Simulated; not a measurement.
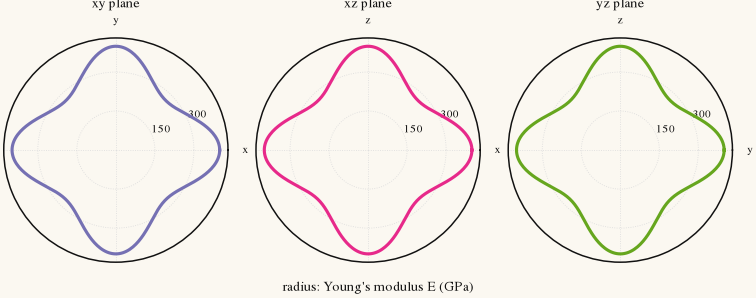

How it was computed, with an electronic-structure code: elastic stress-strain coefficients at zero temperature from small strains of the given cell, Voigt order xx yy zz yz xz xy, Cartesian axes of the cell vectors; plane waves with PAW datasets, Γ-centred k mesh. Level: r2SCAN, no spin polarisation.

wave cutoff 500 eV; k mesh 14×14×14; occupations Fermi–Dirac; smearing width 0.15 eV; ions relaxed; strain amplitude 0.005.

The given structure:
```
CELL_PARAMETERS angstrom
3.06632 0.00000 0.00000
0.00000 3.06632 0.00000
0.00000 0.00000 3.06632
ATOMIC_POSITIONS crystal
Ti 0.50000 0.50000 0.50000
Ru 0.00000 0.00000 0.00000
```

Caption: Young's modulus as a function of direction in the xy, xz and yz planes for TiRu, space group Pm-3m (No. 221).

Over all directions E runs from 244 to 399 GPa, a ratio of 1.64. E is 399 GPa along x, y and z alike, and 244 GPa along the body diagonal x + y + z. The Hill averages are K = 229 GPa and G = 117 GPa, Poisson's ratio 0.28; K/G = 1.96, above Pugh's empirical 1.75, a sign of ductile behaviour in a metal.

Keep in mind: metal sensitive to the k mesh.

The r2SCAN elastic-constant run behind this (2 atoms in its input) took 5.6 min (wall time) on one thread (processor not recorded). The program was a development build.
